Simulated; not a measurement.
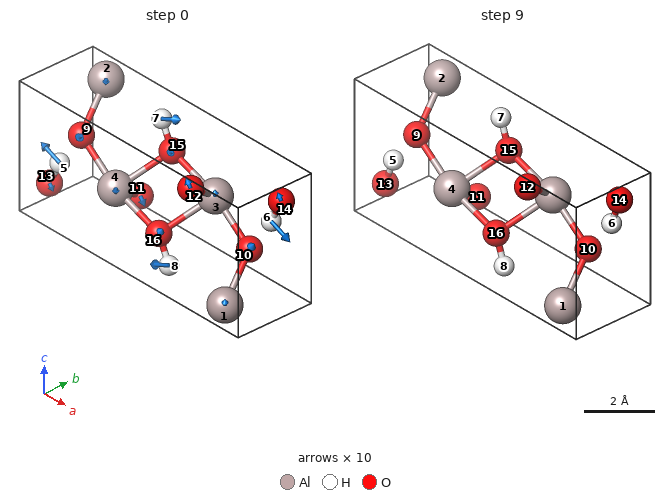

The structure of crystalline AlHO₂ (built on the database type) (coarse preliminary run) before (left) and after (right) a relaxation, at one scale. The blue arrows give the displacements (the part carried along by the change of the cell is left out), magnified 10 times.

A ball-and-stick model of the cell of the calculation, seen from a free direction.

Case: structure reported for this formula (Pnma, No. 62).

Computed with DFT PBE, scalar-relativistic, plane waves, PAW.

Input
```yaml
crystal:
  lattice:
    - [9.39, 0.0, 0.0]
    - [0.0, 2.833, 0.0]
    - [0.0, 0.0, 4.374]
  atoms:
    - { symbol: Al, position: [0.8558, 0.25, 0.0452] }
    - { symbol: Al, position: [0.1442, 0.75, 0.9548] }
    - { symbol: Al, position: [0.6442, 0.75, 0.5452] }
    - { symbol: Al, position: [0.3558, 0.25, 0.4548] }
    - { symbol: H, position: [0.1, 0.25, 0.4] }
    - { symbol: H, position: [0.9, 0.75, 0.6] }
    - { symbol: H, position: [0.4, 0.75, 0.9] }
    - { symbol: H, position: [0.6, 0.25, 0.1] }
    - { symbol: O, position: [0.1994, 0.25, 0.7104] }
    - { symbol: O, position: [0.8006, 0.75, 0.2896] }
    - { symbol: O, position: [0.3006, 0.75, 0.2104] }
    - { symbol: O, position: [0.6994, 0.25, 0.7896] }
    - { symbol: O, position: [0.0536, 0.25, 0.199] }
    - { symbol: O, position: [0.9464, 0.75, 0.801] }
    - { symbol: O, position: [0.4464, 0.75, 0.699] }
    - { symbol: O, position: [0.5536, 0.25, 0.301] }
basis:
  ecutwfc: 420
kpoints:
  mp_grid: { grid: [2, 6, 4] }
hamiltonian:
  xc: pbe
scf:
  occupations: { method: gaussian, width: 0.1 }
  lower_state_search: "off"
output:
  forces: true
  stress: true
  eigenvalues: true
relax:
  adjacent_minimum: "off"
  f_tol: 0.04
  max_steps: 70
  cell: { stress_tol: 0.4 }
```

Command:
```bash
dft run input.yaml --threads 1 --pin off --max-ram 2560MiB --backend cpu --events-out ev --progress --plain --runs-dir out
```

### What changed between the two?

The largest moves relative to the cell, 0.089 Å, are those of H5, H6, H7 and H8. H6 goes along [1 0 −1]. Largest moves by element: H 0.089 Å, O 0.035 Å, Al 0.021 Å. The drawn cell changes as follows: a 9.390 → 9.518 Å (+1.4 %), b 2.833 → 2.873 Å (+1.4 %), c 4.374 → 4.441 Å (+1.5 %); the volume changes by +4.4 %. Some distances before and after: Al1–O12 1.846 → 1.886 Å, H5–O13 0.981 → 1.009 Å, Al1–O13 1.975 → 2.002 Å, Al1–O10 1.849 → 1.874 Å. Among the angles between lasting bonds that change: Al4–O16–H8 136.3° → 128.5°, Al3–O16–H8 107.1° → 111.6°. The space group stays Pnma (No. 62). After 7 accepted moves (9 points after the start) the energy has fallen by 20.3 meV per atom. Largest force component: 1.2 eV/Å at the start, 0.0066 eV/Å at the end. Pressure: 10.24 GPa at the start and −0.05 GPa at the end. At 2 points the geometry stayed and the basis and grid were re-selected for the new cell (energy shift of 2.2 meV per atom at most each time). The run took 100 s on 1 thread of Arm Neoverse V1, with other jobs on the host, peak memory 0.42 GiB.
